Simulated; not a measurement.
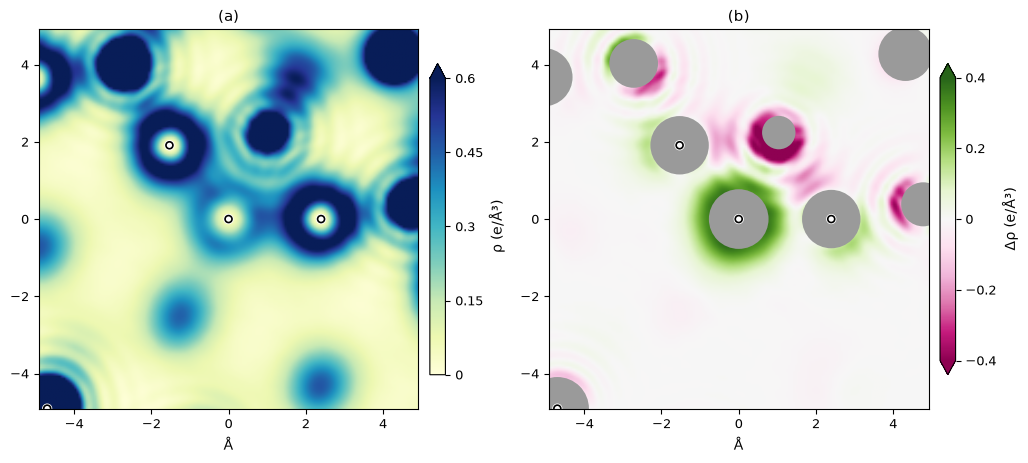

A point defect in InGaP2, in a 64-site supercell (relaxed): (a) valence pseudo-density and (b) its difference from the perfect crystal, on a plane through the defect site (centre) and two of its neighbours; periodic copies of the defect may show near the edges. Circles mark nuclei; grey discs cover the cores in (b).

Host space group R3m; k mesh 2×1×1, Gaussian smearing of 0.05 eV; spin-polarised. The host cell comes from a database of computed structures, not from a measurement. Periodic copies of the defect are only 8.1 Å apart, so its states may overlap. The defect started at one place with small seeded moments; other sites and spin states weren't tried.

The calculation used DFT PBE, scalar-relativistic, plane waves, PAW.

### Which defect is it: a phosphorus vacancy, interstitial Si or interstitial H?

Interstitial Si: the cell holds an extra atom off the host sites. Counted by group (filled d shells left out), the cell holds 4 valence electrons more than the perfect one, and no moment.

Run times: 2.9 min (neutral defect) and 17 s (perfect supercell), on 8 threads of Arm Neoverse V1, on a shared host.
